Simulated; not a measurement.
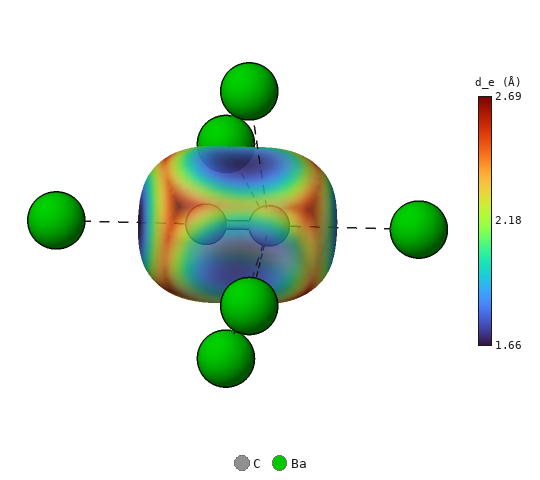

Hirshfeld surface computed for one C₂ unit (covalently bonded non-metal atoms) in BaC2 in space group I4/mmm, coloured by d_e. Dashed lines lead to the closest neighbours outside.

The surface is where the fragment's share of the procrystal density (the sum of the densities of spherically averaged neutral Hartree-Fock atoms) equals one half. d_i and d_e are the distances from the surface to the nearest nucleus inside and outside. From Rb on the atoms have core potentials, so only their outer electrons count.

Origin of the cell: the input geometry of an electronic-structure calculation (not necessarily at equilibrium).

Space group I4/mmm (No. 139). a = 4.407 Å, b = 4.407 Å, c = 7.269 Å, α = 90.00°, β = 90.00°, γ = 90.00°
```
atom  site  symmetry       x       y       z
  Ba    2a     4/mmm  0.0000  0.0000  0.0000
   C    4e       4mm  0.5000  0.5000  0.0870
```

> What is the shortest distance from the fragment to an atom outside it?

C–Ba, 3.00 Å.

> How is the surface shared among contacts (nearest atom inside ··· nearest atom outside)?

C···Ba 99 %, C···C 1.0 %. The surface faces 6 neighbours with more than 2 % of its area each: 6 Ba.

> Give the size and shape of the surface.

It encloses about 23.5 Å³, has an area of about 41 Å² and a globularity of 0.97 (1 for a sphere).

The r2SCAN single point behind this (3 atoms in its input) needed 11 s (wall time) on one thread (processor not recorded). The program was a development build.
